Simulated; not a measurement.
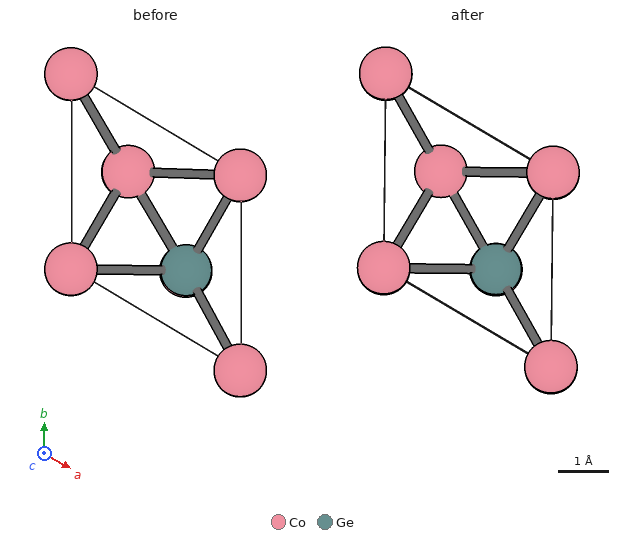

The structure of solid Co$_{2}$Ge (set up in P1) before (left) and after (right) a relaxation, at one scale.

Style: ball-and-stick. Shown: the cell of the calculation, along the c axis.

Case: all atoms moved at random, sigma 0.02 Å for each component, cell strained at random, sigma 0.01; relaxed back.

Computed with an electronic-structure code, DFT PBEsol, scalar-relativistic, plane waves, PAW. Set-up: plane-wave cutoff 420 eV; k-point mesh 12 × 12 × 8; occupations gaussian; smearing width 0.15 eV; no spin polarisation; cell and atoms relaxed; force threshold 0.01 eV/Å; at most 80 steps.

Question: Describe what moved and what it gained.

Answer: After 3 accepted moves (4 points after the start) the energy has fallen by 60.5 meV per cell of the calculation. Largest force component: 0.59 eV/Å at the start, 0.00042 eV/Å at the end. Pressure: −4.54 GPa at the start and −0.02 GPa at the end. The SCF was repeated once at an unchanged geometry on a basis and grid sized afresh for the cell, which shifted the energy by 1.0 meV per cell of the calculation at most. A Ge atom moves most relative to the cell: 0.039 Å along [−2 −2 1]. Largest moves by element: Ge 0.039 Å, Co 0.027 Å. The drawn cell changes as follows: a 4.009 → 3.949 Å (−1.5 %), b 3.965 → 3.948 Å (−0.4 %), c 4.993 → 4.932 Å (−1.2 %), α 90.4° → 90.0°, β 89.8° → 90.0°, γ 120.9° → 120.0°; the volume changes by −2.2 %. Near-neighbour distances that change, for instance: Co–Ge 2.654 → 2.592 Å, Co–Co 2.652 → 2.591 Å, Co–Ge 2.339 → 2.280 Å, Co–Ge 2.535 → 2.590 Å. The space group (tolerance 0.01 Å) goes from P1 (No. 1) to P6_3/mmc (No. 194). The run took 8.6 min on 2 threads of Intel(R) Xeon(R) Platinum 8259CL CPU @ 2.50GHz (Skylake/Cascade Lake), with other jobs on the host, peak memory 1.8 GiB.

Limits of the set-up: an element that often carries a moment was run without spin polarisation.
